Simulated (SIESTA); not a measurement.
**A series of single points on TiAu**

System: TiAu (P-6m2, 2 atoms in the cell).
Method: Kohn-Sham DFT of a periodic cell, PBEsol, PseudoDojo 0.4 standard, converted to PSML, no spin polarisation (SIESTA 5.4.2).

The 7 runs differ only in the geometry, by an even scaling of the cell at fixed fractional positions. The structure derives from a Materials Project entry.

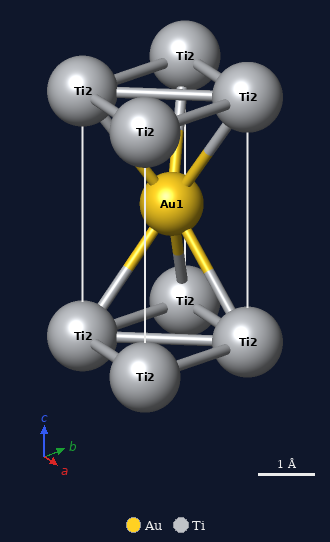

Figure 1. The structure of run 4 (ball-and-stick view of the cell of the calculation, seen slightly off an axis; atoms are numbered from 1 in the order of the input). An atom can appear more than once, as a periodic image.

**Input of run 4**
```
SystemName                      TiAu
SystemLabel                     TiAu
NumberOfSpecies                 2
NumberOfAtoms                   2
%block ChemicalSpeciesLabel
  1  79 Au
  2  22 Ti
%endblock ChemicalSpeciesLabel

LatticeConstant                 1.0 Ang
%block LatticeVectors
     2.9864759274     0.0000000000     0.0000000000
    -1.4932379637     2.5863640209     0.0000000000
     0.0000000000     0.0000000000     4.5540180000
%endblock LatticeVectors
AtomicCoordinatesFormat         Fractional
%block AtomicCoordinatesAndAtomicSpecies
     0.3333333333     0.6666666667     0.5000000000  1  Au
     0.0000000000     0.0000000000     0.0000000000  2  Ti
%endblock AtomicCoordinatesAndAtomicSpecies

%block kgrid.MonkhorstPack
   10   0   0  0.0
    0  10   0  0.0
    0   0   6  0.0
%endblock kgrid.MonkhorstPack
XC.Functional                   GGA
XC.Authors                      PBEsol
PAO.BasisSize                   DZP
PAO.EnergyShift                 0.003 Ry
Mesh.Cutoff                     800 Ry
OccupationFunction              FD
ElectronicTemperature           0.05 eV
MaxSCFIterations                120
SCF.MustConverge                false
SCF.Mixer.Method                Pulay
SCF.Mixer.Weight                0.25
SCF.Mixer.History               8
SCF.DM.Tolerance                5.0e-05
SCF.H.Tolerance                 1.0e-03 eV
WriteForces                     true
Charge.Mulliken                 end
%block PAO.Basis
  Au 5
  n=5 0 2
    2.662 0.000
  n=6 0 2
    6.968 0.000
  n=5 1 2
    3.170 0.000
  n=6 1 1
    6.968
  n=5 2 2
    5.436 0.000
  Ti 5
  n=3 0 2
    3.151 0.000
  n=4 0 2
    8.703 0.000
  n=3 1 2
    3.568 0.000
  n=4 1 1
    8.703
  n=3 2 2
    6.267 0.000
%endblock PAO.Basis
```

Command:
```bash
siesta TiAu.fdf > TiAu.out 2>&1
```

Run 3 differs from it as follows:
```diff
-     2.9864759274     0.0000000000     0.0000000000
-    -1.4932379637     2.5863640209     0.0000000000
-     0.0000000000     0.0000000000     4.5540180000
+     2.9664318609     0.0000000000     0.0000000000
+    -1.4832159304     2.5690053501     0.0000000000
+     0.0000000000     0.0000000000     4.5234531999
```

**Results, with one run withheld**

| run | volume per atom (Å³) | free energy per atom, from the lowest run given (meV) | pressure (GPa) |
| --- | --- | --- | --- |
| 1 | 16.533 | 0.00 | 1.46 |
| 2 | 16.884 | 0.48 | −1.82 |
| 3 | 17.236 | ? | ? |
| 4 | 17.588 | 20.31 | −6.89 |
| 5 | 17.940 | 37.89 | −9.11 |
| 6 | 18.291 | 60.16 | −11.08 |
| 7 | 18.643 | 86.29 | −12.67 |

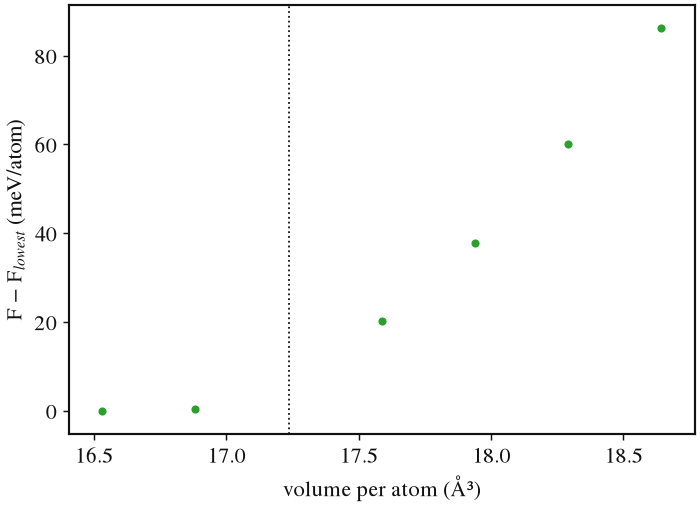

Figure 2. Free energy per atom of the runs given; the dotted line marks run 3.

Estimate the energy of run 3 from the others.

A cubic polynomial in V^(−2/3) (the Birch–Murnaghan form), fitted to the 6 runs given, misses them by at most 0.09 meV per atom. With x = V^(−2/3) − 0.14768 Å⁻², it reads F = 21.657 − 8033.4 x + 7.1278e+05 x² + 2.0453e+06 x³ (meV per atom). At run 3 it gives 7.51 meV per atom, and the run itself gives 7.65. The slope of the fit gives a pressure −dF/dV of −4.54 GPa there, and the run prints −4.63 GPa. The two needn't agree exactly: the fit is approximate, and the printed stress carries an error of its own. The fit has its minimum at 16.679 Å³ per atom, where V d²F/dV² gives 150 GPa. Cell shape and fractional positions are held, so this is the stiffness under even scaling; the relaxed bulk modulus wasn't computed.

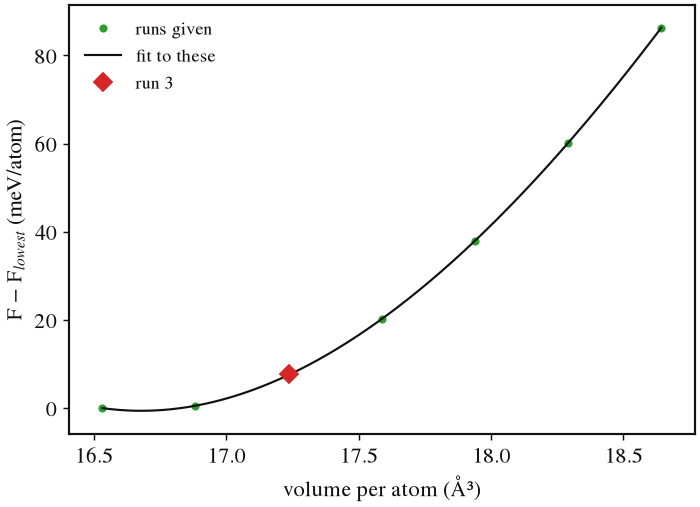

Figure 3. The fit and the withheld run.

**Some lines of the output (run 3)**
```
[...]
outcell: Cell volume (Ang**3)        :     34.4722
stepf: Fermi-Dirac step function
siesta: Etot    =     -5576.255434
siesta: FreeEng =     -5576.268572
        iscf     Eharris(eV)        E_KS(eV)     FreeEng(eV)     dDmax    Ef(eV) dHmax(eV)
siesta: E_KS(eV) =            -5624.8559
siesta: E_KS - E_eggbox =     -5624.8559
siesta: Etot    =     -5624.855949
siesta: FreeEng =     -5624.882752
siesta:         Fermi =      -4.581278
siesta: Cell volume =         34.472239 Ang**3
    Orbital volume contribution        =           2.310242 eV
```

Notes: Points of doubt noted for this run: mulliken charges of long orbitals. Spin–orbit coupling is left out, which matters for Au. With a small basis of atomic orbitals these values can differ much from converged plane-wave results.

Time and hardware: 7 timed runs behind this (PBEsol single point; inputs of 2 atoms) took 58 s to 1.8 min of wall time each (median 82 s), on one thread of Intel Xeon 6975P-C (Granite Rapids). Launch command of the longest: `siesta < TiAu.fdf > TiAu.out 2>&1`. The hosts were shared with other jobs, which can slow a run.
